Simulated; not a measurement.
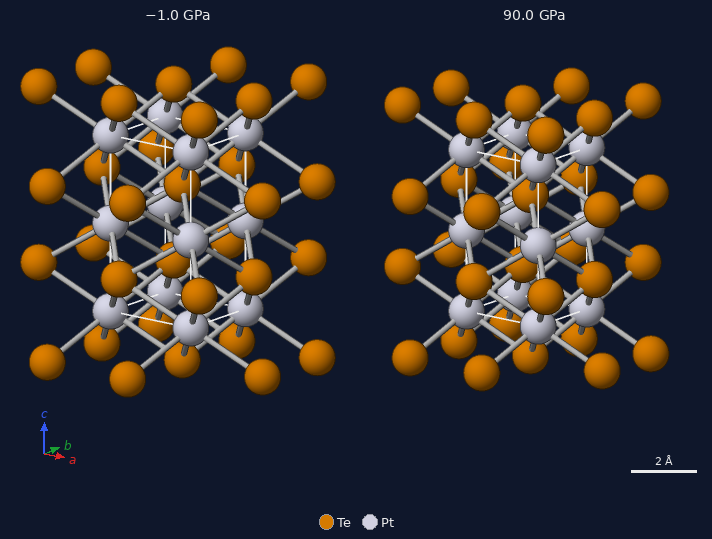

Crystalline TePt (set up in P6_3/mmc), relaxed (cell and atoms) at several target pressures. The picture shows the first and the last member. The picture is a ball-and-stick view of the cell of the calculation, seen slightly off an axis.

Computed with an electronic-structure code: DFT PBEsol, scalar-relativistic, plane waves, PAW. Set-up: plane-wave cutoff 420 eV; k-point mesh 12 × 12 × 8; occupations gaussian; smearing width 0.1 eV; no spin polarisation; cell and atoms relaxed; force threshold 0.008 eV/Å.

| pressure (GPa) | volume (Å³/atom) | a (Å) | c (Å) |
| --- | --- | --- | --- |
| −1.0 | 21.559 | 4.235 | 5.553 |
| 0.0 | 21.398 | 4.223 | 5.542 |
| 1.0 | 21.247 | 4.212 | 5.531 |
| 4.0 | ? | ? | ? |
| 12.0 | 19.893 | 4.111 | 5.436 |
| 25.0 | 18.761 | 4.024 | 5.352 |
| 50.0 | 17.266 | 3.905 | 5.230 |
| 90.0 | 15.734 | 3.777 | 5.094 |

### Fill in the missing row.

Murnaghan's form V = V₀(1 + B′P/B₀)^(−1/B′), with V₀ = 21.398 Å³ from the row at zero pressure, fits the other rows with B₀ = 141 GPa and B′ = 4.29 (largest miss 0.017 Å³). At 4.0 GPa it gives 21.398 × (1 + 4.29 × 4.0/141)^(−1/4.29) = 20.833 Å³ per atom. The calculation gives 20.822 Å³/atom (a = 4.181 Å, c = 5.502 Å). The estimate is 0.011 Å³/atom too high. From the first member to the last: Te–Te 3.699 → 3.353 Å, Pt–Te 2.812 → 2.525 Å, Pt–Pt 2.776 → 2.547 Å.

The whole series:

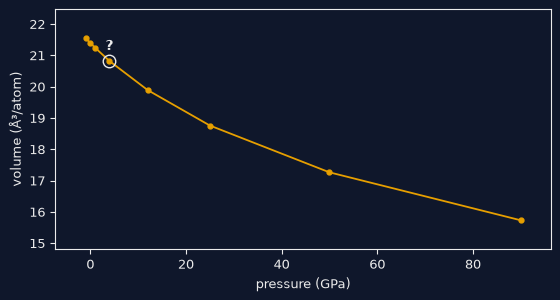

Whether another phase lies lower wasn't checked.

Cost: 8 of the runs behind this (inputs of 4 atoms) needed 49 to 82 s of wall time each (median 56 s), on one thread of Arm Neoverse V1 or Intel Xeon Platinum 8259CL (Skylake/Cascade Lake). Of these: PBEsol cell relaxation, 82 s. Launch command: `dft run input.yaml --threads 1 --pin off --max-ram 2560MiB --backend cpu --events-out ev --progress --plain --runs-dir out`. The hosts were shared with other jobs. The program was a development build.
